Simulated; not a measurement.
# Run report: AlN, single-point calculation (part 2 of 2)

The same run, continued: AlN (slab, 32 atoms in the cell); DFT PBE+D3(BJ), scalar-relativistic, plane waves, PAW, no spin polarisation; cutoff 420 eV, 3×3×1 k-mesh, Gaussian smearing of 0.05 eV. The structure derives from an entry of the Crystallography Open Database. It belongs to a series of runs on one base structure; here: the slab at its places in the relaxed adsorbed structure.

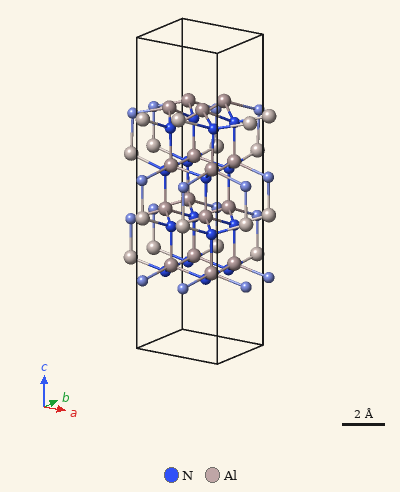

The structure as given in the input (ball-and-stick view of the cell of the calculation, with the vacuum cut short, seen slightly off an axis; neighbours outside the cell are drawn fainter).

## The program's output, continued
```
SCF iter   1: F=—  HF=-14778.419833 eV  |F-HF|=—  |Δ(HF+E_count)|=         —  Δρ=5.74e-3  dr2=5.01e0  ethr=1.77e-3  p=0.529 e·Å  D=1.01e-1 V/Å  ΔV_dip=-2.86 eV  dr2_dipole=2.64e0  V_vac-E_F(+/−)=4.44/7.29 eV  ⟨swp⟩=11.4  Hψ=3285  notcnv=0  defer=75
efield: sawtooth ramp at fractional position 0.9094 (placed from the atoms, in the widest stretch of the axis that holds none; the zero of the levels goes with the place), width 0.0400; the density the first Hamiltonian is built on has a dipole p = 0.529 e·Å; the dipole correction subtracts the counter field D = 1.01e-1 V/Å, which shifts the + side's vacuum level by -2.86 eV against the − side's; the planar-averaged density in the ramp window peaks in size at 2.8e-6 e/Å³
preconditioner: auto → LDOS  [metal: Δε(μ)=0.016 eV  Ē_g=11.418 eV  σ=0.050 eV  W_gap=0.18  n_scr=106 (ndim 8)  ℏωp=13.6 eV  f_vac=0.571  D(μ)=35.27/eV (n_scr^D=304)  β→1.0]
SCF iter   2: F=—  HF=-14817.157583 eV  |F-HF|=—  |Δ(HF+E_count)|=    3.87e1  Δρ=9.19e-2  dr2=2.48e3  ethr=1.77e-3  p=1.951 e·Å  D=3.72e-1 V/Å  ΔV_dip=-10.54 eV  dr2_dipole=1.90e3  V_vac-E_F(+/−)=-1.86/8.68 eV  ⟨swp⟩=8.2  Hψ=1648  notcnv=0  defer=114  recentre
SCF iter   3: F=—  HF=-14778.358981 eV  |F-HF|=—  |Δ(HF+E_count)|=    3.88e1  Δρ=5.06e-3  dr2=4.45e0  ethr=1.77e-3  p=0.548 e·Å  D=1.05e-1 V/Å  ΔV_dip=-2.96 eV  dr2_dipole=2.36e0  V_vac-E_F(+/−)=4.36/7.32 eV  ⟨swp⟩=4.2  Hψ=1026  notcnv=0  defer=120
SCF iter   4: F=—  HF=-14778.296490 eV  |F-HF|=—  |Δ(HF+E_count)|=   6.25e-2  Δρ=4.42e-3  dr2=2.85e0  ethr=1.77e-3  p=0.502 e·Å  D=9.58e-2 V/Å  ΔV_dip=-2.71 eV  dr2_dipole=1.61e0  V_vac-E_F(+/−)=4.62/7.33 eV  ⟨swp⟩=3.0  Hψ=601  notcnv=0  defer=112
SCF iter   5: F=—  HF=-14778.380891 eV  |F-HF|=—  |Δ(HF+E_count)|=   8.44e-2  Δρ=8.70e-3  dr2=7.87e0  ethr=1.77e-3  p=0.519 e·Å  D=9.91e-2 V/Å  ΔV_dip=-2.81 eV  dr2_dipole=3.48e0  V_vac-E_F(+/−)=4.60/7.41 eV  ⟨swp⟩=1.0  Hψ=394  notcnv=0  defer=112  recentre
SCF iter   6: F=—  HF=-14778.264086 eV  |F-HF|=—  |Δ(HF+E_count)|=   1.17e-1  Δρ=2.42e-3  dr2=4.91e-1  ethr=1.77e-3  p=0.570 e·Å  D=1.09e-1 V/Å  ΔV_dip=-3.08 eV  dr2_dipole=2.71e-1  V_vac-E_F(+/−)=4.29/7.37 eV  ⟨swp⟩=1.0  Hψ=475  notcnv=0  defer=113
SCF iter   7: F=—  HF=-14778.273002 eV  |F-HF|=—  |Δ(HF+E_count)|=   8.92e-3  Δρ=4.31e-3  dr2=3.13e0  ethr=3.84e-4  p=0.703 e·Å  D=1.34e-1 V/Å  ΔV_dip=-3.80 eV  dr2_dipole=1.49e0  V_vac-E_F(+/−)=3.64/7.43 eV  ⟨swp⟩=2.8  Hψ=601  notcnv=0  defer=127  recentre
SCF iter   8: F=—  HF=-14778.249660 eV  |F-HF|=—  |Δ(HF+E_count)|=   2.33e-2  Δρ=8.06e-4  dr2=1.63e-2  ethr=3.84e-4  p=0.704 e·Å  D=1.34e-1 V/Å  ΔV_dip=-3.81 eV  dr2_dipole=2.71e-3  V_vac-E_F(+/−)=3.67/7.47 eV  ⟨swp⟩=2.0  Hψ=427  notcnv=0  defer=127
SCF iter   9: F=—  HF=-14778.267800 eV  |F-HF|=—  |Δ(HF+E_count)|=   1.81e-2  Δρ=4.46e-3  dr2=2.62e0  ethr=1.28e-5  p=0.734 e·Å  D=1.40e-1 V/Å  ΔV_dip=-3.97 eV  dr2_dipole=1.18e0  V_vac-E_F(+/−)=3.51/7.47 eV  ⟨swp⟩=2.2  Hψ=692  notcnv=0  defer=127
SCF iter  10: F=—  HF=-14778.266006 eV  |F-HF|=—  |Δ(HF+E_count)|=   1.79e-3  Δρ=4.78e-3  dr2=3.40e0  ethr=1.28e-5  p=0.665 e·Å  D=1.27e-1 V/Å  ΔV_dip=-3.59 eV  dr2_dipole=1.75e0  V_vac-E_F(+/−)=3.91/7.50 eV  ⟨swp⟩=2.0  Hψ=610  notcnv=0  defer=127
SCF iter  11: F=—  HF=-14778.253090 eV  |F-HF|=—  |Δ(HF+E_count)|=   1.29e-2  Δρ=2.88e-3  dr2=1.31e0  ethr=1.28e-5  p=0.647 e·Å  D=1.24e-1 V/Å  ΔV_dip=-3.50 eV  dr2_dipole=6.67e-1  V_vac-E_F(+/−)=4.00/7.50 eV  ⟨swp⟩=2.0  Hψ=452  notcnv=0  defer=127
SCF iter  12: F=—  HF=-14778.247708 eV  |F-HF|=—  |Δ(HF+E_count)|=   5.38e-3  Δρ=1.46e-3  dr2=2.31e-1  ethr=1.28e-5  p=0.632 e·Å  D=1.21e-1 V/Å  ΔV_dip=-3.42 eV  dr2_dipole=1.19e-1  V_vac-E_F(+/−)=4.07/7.49 eV  ⟨swp⟩=2.0  Hψ=369  notcnv=0  defer=127
SCF iter  13: F=—  HF=-14778.246769 eV  |F-HF|=—  |Δ(HF+E_count)|=   9.39e-4  Δρ=7.88e-4  dr2=6.44e-2  ethr=1.28e-5  p=0.634 e·Å  D=1.21e-1 V/Å  ΔV_dip=-3.43 eV  dr2_dipole=3.34e-2  V_vac-E_F(+/−)=4.08/7.50 eV  ⟨swp⟩=1.0  Hψ=353  notcnv=0  defer=127
SCF iter  14: F=—  HF=-14778.246435 eV  |F-HF|=—  |Δ(HF+E_count)|=   3.34e-4  Δρ=2.00e-4  dr2=6.63e-4  ethr=1.28e-5  p=0.636 e·Å  D=1.21e-1 V/Å  ΔV_dip=-3.44 eV  dr2_dipole=5.17e-6  V_vac-E_F(+/−)=4.08/7.51 eV  ⟨swp⟩=1.0  Hψ=353  notcnv=0  defer=127
SCF iter  15: F=—  HF=-14778.246481 eV  |F-HF|=—  |Δ(HF+E_count)|=   4.53e-5  Δρ=1.58e-4  dr2=1.71e-3  ethr=5.18e-7  p=0.637 e·Å  D=1.22e-1 V/Å  ΔV_dip=-3.44 eV  dr2_dipole=8.24e-4  V_vac-E_F(+/−)=4.08/7.52 eV  ⟨swp⟩=1.4  Hψ=451  notcnv=0  defer=127
SCF iter  16: F=—  HF=-14778.246450 eV  |F-HF|=—  |Δ(HF+E_count)|=   3.04e-5  Δρ=1.52e-4  dr2=1.43e-3  ethr=5.18e-7  p=0.637 e·Å  D=1.22e-1 V/Å  ΔV_dip=-3.44 eV  dr2_dipole=6.83e-4  V_vac-E_F(+/−)=4.08/7.52 eV  ⟨swp⟩=1.0  Hψ=353  notcnv=0  defer=127
SCF iter  17: F=—  HF=-14778.246447 eV  |F-HF|=—  |Δ(HF+E_count)|=   3.03e-6  Δρ=5.71e-5  dr2=5.56e-5  ethr=5.18e-7  p=0.638 e·Å  D=1.22e-1 V/Å  ΔV_dip=-3.45 eV  dr2_dipole=2.48e-6  V_vac-E_F(+/−)=4.07/7.52 eV  ⟨swp⟩=1.0  Hψ=353  notcnv=0  defer=127
SCF iter  18: F=—  HF=-14778.245394 eV  |F-HF|=—  |Δ(HF+E_count)|=   1.05e-3  Δρ=4.92e-5  dr2=3.79e-5  ethr=4.34e-8  p=0.638 e·Å  D=1.22e-1 V/Å  ΔV_dip=-3.45 eV  dr2_dipole=2.00e-6  V_vac-E_F(+/−)=4.07/7.52 eV  ⟨swp⟩=2.0  Hψ=668  notcnv=0  defer=127
SCF iter  19: F=—  HF=-14778.245402 eV  |F-HF|=—  |Δ(HF+E_count)|=   8.19e-6  Δρ=4.33e-5  dr2=5.24e-5  ethr=2.96e-8  p=0.637 e·Å  D=1.22e-1 V/Å  ΔV_dip=-3.44 eV  dr2_dipole=1.56e-5  V_vac-E_F(+/−)=4.07/7.52 eV  ⟨swp⟩=1.0  Hψ=353  notcnv=0  defer=127
SCF iter  20: F=—  HF=-14778.245409 eV  |F-HF|=—  |Δ(HF+E_count)|=   6.46e-6  Δρ=1.94e-5  dr2=1.15e-5  ethr=2.96e-8  p=0.637 e·Å  D=1.22e-1 V/Å  ΔV_dip=-3.44 eV  dr2_dipole=6.00e-7  V_vac-E_F(+/−)=4.07/7.52 eV  ⟨swp⟩=1.0  Hψ=379  notcnv=0  defer=127
SCF iter  21: F=—  HF=-14778.245412 eV  |F-HF|=—  |Δ(HF+E_count)|=   3.16e-6  Δρ=1.39e-5  dr2=8.30e-6  ethr=8.95e-9  p=0.637 e·Å  D=1.22e-1 V/Å  ΔV_dip=-3.44 eV  dr2_dipole=1.17e-6  V_vac-E_F(+/−)=4.07/7.52 eV  ⟨swp⟩=1.8  Hψ=357  notcnv=0  defer=127
SCF iter  22: F=—  HF=-14778.245414 eV  |F-HF|=—  |Δ(HF+E_count)|=   2.07e-6  Δρ=8.33e-6  dr2=2.84e-6  ethr=6.48e-9  p=0.637 e·Å  D=1.22e-1 V/Å  ΔV_dip=-3.44 eV  dr2_dipole=1.79e-7  V_vac-E_F(+/−)=4.07/7.52 eV  ⟨swp⟩=2.0  Hψ=374  notcnv=0  defer=127
SCF iter  23: F=—  HF=-14778.245415 eV  |F-HF|=—  |Δ(HF+E_count)|=   1.06e-6  Δρ=6.61e-6  dr2=2.39e-6  ethr=2.22e-9  p=0.637 e·Å  D=1.22e-1 V/Å  ΔV_dip=-3.44 eV  dr2_dipole=6.31e-7  V_vac-E_F(+/−)=4.07/7.52 eV  ⟨swp⟩=2.0  Hψ=612  notcnv=0  defer=127
SCF iter  24: F=—  HF=-14778.245415 eV  |F-HF|=—  |Δ(HF+E_count)|=   1.25e-7  Δρ=4.10e-6  dr2=4.82e-7  ethr=1.86e-9  p=0.637 e·Å  D=1.22e-1 V/Å  ΔV_dip=-3.44 eV  dr2_dipole=1.45e-8  V_vac-E_F(+/−)=4.07/7.52 eV  ⟨swp⟩=1.2  Hψ=362  notcnv=0  defer=127
SCF iter  25: F=—  HF=-14778.245415 eV  |F-HF|=—  |Δ(HF+E_count)|=   3.09e-7  Δρ=3.46e-6  dr2=6.55e-7  ethr=3.76e-10  p=0.637 e·Å  D=1.22e-1 V/Å  ΔV_dip=-3.44 eV  dr2_dipole=2.04e-7  V_vac-E_F(+/−)=4.07/7.52 eV  ⟨swp⟩=2.0  Hψ=483  notcnv=0  defer=127
SCF iter  26: F=—  HF=-14778.245415 eV  |F-HF|=—  |Δ(HF+E_count)|=   1.30e-8  Δρ=2.71e-6  dr2=5.09e-7  ethr=3.76e-10  p=0.637 e·Å  D=1.22e-1 V/Å  ΔV_dip=-3.44 eV  dr2_dipole=1.97e-7  V_vac-E_F(+/−)=4.07/7.52 eV  ⟨swp⟩=1.0  Hψ=353  notcnv=0  defer=127
SCF iter  27: F=-14778.245416 eV  HF=-14778.245415 eV  |F-HF|=1.97e-7  |Δ(HF+E_count)|=   8.07e-8  Δρ=1.59e-6  dr2=4.21e-8  ethr=7.81e-11  p=0.637 e·Å  D=1.22e-1 V/Å  ΔV_dip=-3.44 eV  dr2_dipole=7.12e-10  V_vac-E_F(+/−)=4.07/7.52 eV  ⟨swp⟩=24.2  Hψ=4100  notcnv=0
SCF 1 converged in 27 iterations: F = -14778.245416 eV  dr2 = 4.21e-8
  greatest PAW one-centre occupation: 0.802 electrons in one spin orbital (limit 2), on the N atom at site 3 (counted from 0), in its partial waves of l = 0
SCF converged after 27 iterations
Free energy (F): -14778.245416 eV
Harris-Foulkes:  -14778.245415 eV  (|F-HF|=1.97e-7)
Internal energy: -14778.190410 eV  (E = F + TS)
E sigma→0 (E₀):  -14778.217913 eV
Entropy (-TS):   -0.055006 eV (-1.719 meV/atom)
Fermi energy:    -0.772505 eV
Dipole field:    D = 0.121645 V/Å  (p = 0.637271 e·Å, saw-weighted, corrected)
Work function:   Φ+ = 4.0741 eV   Φ− = 7.5171 eV
Levels:          The Fermi level and band energies are counted from a zero that moves with the ramp; work functions are not
--- Per-component energies (eV) ---
  E_band       = -878.380933
  E_kinetic    = 2514.766233
  E_local      = -92006.884297  (includes V_loc(G=0)·N_el)
  E_nonlocal   = 889.528684
  E_hartree    = 44897.137751
  E_xc         = -1612.983193
  E_vxc        = -1705.298732  (∫ρ·V_xc dr)
  E_paw        = -9518.333666  (= ΣΔE_a)
  E_vpaw       = -367.805033  (= ΣTr[D̂ρ^β])
  E_aug_tail   = 0.001532  (compensation charges beyond the density's cutoff)
  E_efield     = 0.038760  (sawtooth field / dipole correction)
  E_vefield    = 3.011739  (∫n·V_field dr)
  E_ewald      = 40065.278348
  E_disp       = -6.740562  (pairwise vdW)
  E_smearing   = -0.055006  (= −TS)
  E_closure    = -0.000000  (closes the sum)
  Σ components = -14778.245416   (vs F -14778.245416, Δ=0.00e0)
--- Forces (eV/Å), atoms counted from 1 ---
  atom   1  N      0.01369701     0.00791622     1.72206557
  atom   2  N      0.00867589     0.00501287     1.72619876
  atom   3  N     -0.01349208    -0.00791593     1.71201357
  atom   4  N     -0.01361387    -0.00773730     1.71200678
  atom   5  Al    -0.00190473     0.00067698    -2.10275063
  atom   6  Al    -0.00033902    -0.00194834    -2.10273095
  atom   7  Al     0.00035543     0.00015445    -2.02915643
  atom   8  Al    -0.00238827    -0.00132510    -2.04495629
  atom   9  N      0.04212692     0.05278102     1.01407605
  atom  10  N      0.06668427     0.01005941     1.01398314
  atom  11  N     -0.02035878    -0.01176842     0.68561919
  atom  12  N     -0.07710998    -0.04461564     0.77512422
  atom  13  Al    -0.25331153    -0.14627489    -1.01052661
  atom  14  Al    -0.19733946    -0.11393704    -1.15704223
  atom  15  Al     0.28726226     0.04020967    -0.62394194
  atom  16  Al     0.17848711     0.22835616    -0.62439711
  atom  17  N      0.07117471     0.04126152     1.23500659
  atom  18  N      0.06231722     0.03573820     1.26250273
  atom  19  N     -0.07352342     0.00139938     0.96516875
  atom  20  N     -0.03560036    -0.06448758     0.96564253
  atom  21  Al     0.15083830     0.00863405    -1.53750294
  atom  22  Al     0.08311078     0.12624460    -1.53906791
  atom  23  Al    -0.16924092    -0.09741545    -0.85307799
  atom  24  Al    -0.06369578    -0.03672006    -1.11780308
  atom  25  N      0.19553321     0.31503573     1.68360042
  atom  26  N      0.37055222     0.01077704     1.68605505
  atom  27  N     -1.08606707    -0.62147794     1.38297031
  atom  28  N     -0.69296037    -0.40133394     1.43683068
  atom  29  Al    -1.44906044    -0.83731707    -0.47548222
  atom  30  Al    -0.36350820    -0.20868275    -1.04611886
  atom  31  Al     1.72758344     0.45102176    -1.35666425
  atom  32  Al     1.25510830     1.26767348    -1.35758711
  max |Σ_I F_I| component: 5.78e-5 eV/Å
--- Band table (eV; the first three rows and the last of 5) ---
  k-point 0: bands = ["-17.5140", "-16.4976", "-16.2248", "-15.7640", "-15.5447", "-15.2277", "-15.0252", "-14.9580", "-14.9117", "-14.3970", "-14.3548", "-14.3011", "-13.9244", "-12.8181", "-12.8137", "-12.8091", "-8.7451", "-8.1842", "-7.9207", "-7.8718", "-7.4849", "-7.4467", "-7.3738", "-6.6771", "-6.6487", "-6.6163", "-6.1188", "-5.8540", "-5.5419", "-5.2308", "-5.0989", "-5.0677", "-4.8765", "-4.7145", "-4.5578", "-4.2878", "-4.1637", "-4.1009", "-4.0664", "-3.9903", "-3.6581", "-3.6276", "-3.5435", "-3.4186", "-3.0690", "-2.9985", "-2.9873", "-2.9017", "-2.8600", "-2.8294", "-2.8101", "-2.6629", "-2.5905", "-2.0507", "-2.0492", "-1.9195", "-1.4423", "-1.4382", "-1.4347", "-1.2105", "-0.8987", "-0.8984", "-0.8966", "-0.7024", "-0.7023", "-0.3072", "0.2579", "0.5463", "1.7780", "1.9420", "2.2889", "2.4838", "3.2278", "3.3490", "3.4920", "3.6953", "3.8105", "3.8583", "4.0371", "4.1646", "4.3477", "4.6976", "4.8798", "4.9369", "4.9748", "5.2886", "5.3675", "5.4709", "5.8919", "5.9748", "6.7914", "6.9236", "7.0811", "7.1004", "7.2905", "7.3573"]
  k-point 1: bands = ["-17.2233", "-16.5587", "-16.2110", "-15.8299", "-15.5361", "-15.3010", "-15.2072", "-15.0300", "-14.9433", "-14.6811", "-14.3608", "-14.3407", "-13.6774", "-13.1237", "-12.8163", "-12.8153", "-8.1759", "-7.7407", "-7.4856", "-7.3388", "-7.0830", "-6.9715", "-6.8503", "-6.4082", "-6.3178", "-6.1742", "-6.0575", "-5.7581", "-5.6097", "-5.4922", "-5.2915", "-5.2607", "-4.9233", "-4.8608", "-4.6214", "-4.5416", "-4.4020", "-4.2958", "-4.1775", "-4.1262", "-4.0233", "-3.9523", "-3.8819", "-3.6678", "-3.6114", "-3.5964", "-3.4865", "-3.3311", "-3.0772", "-2.9395", "-2.9021", "-2.8349", "-2.7994", "-2.6618", "-2.2678", "-2.1285", "-2.1268", "-1.8842", "-1.5126", "-1.2685", "-1.0162", "-0.9214", "-0.9013", "-0.7717", "-0.7634", "-0.7584", "0.4722", "0.7395", "2.2596", "2.7261", "3.2732", "3.4170", "3.7348", "3.8294", "4.0700", "4.2958", "4.5216", "4.6030", "4.7971", "4.8752", "4.9502", "4.9907", "5.3631", "5.5459", "5.6698", "5.7359", "5.8963", "5.9164", "6.0597", "6.2301", "6.3241", "6.4239", "6.5000", "6.6262", "6.8078", "6.8208"]
  k-point 2: bands = ["-17.2783", "-16.2916", "-16.2455", "-16.0651", "-15.4833", "-15.3094", "-15.2396", "-14.9839", "-14.9475", "-14.6770", "-14.3951", "-14.3095", "-13.6777", "-13.1237", "-12.8208", "-12.8108", "-8.2639", "-7.8332", "-7.4352", "-7.2149", "-6.9918", "-6.9038", "-6.8988", "-6.3453", "-6.3032", "-6.2117", "-5.9478", "-5.8007", "-5.6745", "-5.4345", "-5.3074", "-5.2086", "-4.9061", "-4.8732", "-4.7576", "-4.5793", "-4.5625", "-4.3704", "-4.3104", "-4.1642", "-4.0183", "-3.9721", "-3.9259", "-3.6541", "-3.6149", "-3.5221", "-3.4765", "-3.0970", "-3.0950", "-2.9152", "-2.8514", "-2.8200", "-2.7818", "-2.6523", "-2.2624", "-2.1329", "-2.1239", "-1.8854", "-1.5942", "-1.2685", "-1.0197", "-0.9040", "-0.9013", "-0.7679", "-0.7598", "-0.2360", "0.0998", "0.2908", "2.6854", "2.9574", "3.0230", "3.4094", "3.8154", "3.9022", "4.0405", "4.1226", "4.5311", "4.6447", "4.7103", "4.9454", "4.9535", "5.0187", "5.2472", "5.5636", "5.6782", "5.7144", "5.9097", "5.9303", "5.9995", "6.1653", "6.4159", "6.4903", "6.5074", "6.6582", "6.7226", "6.8184"]
  k-point 4: bands = ["-17.2233", "-16.5588", "-16.2110", "-15.8298", "-15.5361", "-15.3010", "-15.2071", "-15.0301", "-14.9434", "-14.6811", "-14.3608", "-14.3407", "-13.6774", "-13.1237", "-12.8163", "-12.8153", "-8.1759", "-7.7409", "-7.4857", "-7.3388", "-7.0830", "-6.9717", "-6.8502", "-6.4082", "-6.3178", "-6.1742", "-6.0576", "-5.7581", "-5.6097", "-5.4921", "-5.2915", "-5.2603", "-4.9233", "-4.8608", "-4.6209", "-4.5414", "-4.4021", "-4.2956", "-4.1776", "-4.1261", "-4.0232", "-3.9522", "-3.8818", "-3.6678", "-3.6115", "-3.5965", "-3.4872", "-3.3317", "-3.0772", "-2.9397", "-2.9021", "-2.8349", "-2.7994", "-2.6619", "-2.2678", "-2.1285", "-2.1268", "-1.8842", "-1.5126", "-1.2685", "-1.0162", "-0.9214", "-0.9013", "-0.7716", "-0.7634", "-0.7584", "0.4725", "0.7391", "2.2593", "2.7261", "3.2735", "3.4172", "3.7351", "3.8293", "4.0701", "4.2958", "4.5217", "4.6029", "4.7972", "4.8752", "4.9505", "4.9908", "5.3632", "5.5454", "5.6698", "5.7359", "5.8963", "5.9164", "6.0598", "6.2300", "6.3243", "6.4238", "6.4998", "6.6262", "6.8077", "6.8209"]
```

## Summary

```json
{"quantity": "outcome", "value": "converged"}
{"quantity": "electrons treated", "value": "128"}
{"quantity": "free energy", "value": "−14778.2454 eV"}
{"quantity": "work function, top face", "value": "4.07 eV"}
{"quantity": "work function, bottom face", "value": "7.52 eV"}
{"quantity": "Fermi energy", "value": "−0.773 eV"}
{"quantity": "gap on the k-point mesh", "value": "none (metallic)"}
{"quantity": "work function (upper face)", "value": "4.07 eV"}
{"quantity": "largest force (length of the vector)", "value": "2.242 eV/Å"}
{"quantity": "hardware", "value": "4 threads of Intel Xeon (Granite Rapids), 16 GiB of memory available, shared host"}
{"quantity": "wall time", "value": "14 s (CPU time 50 s)"}
{"quantity": "peak memory", "value": "2 GiB"}
```
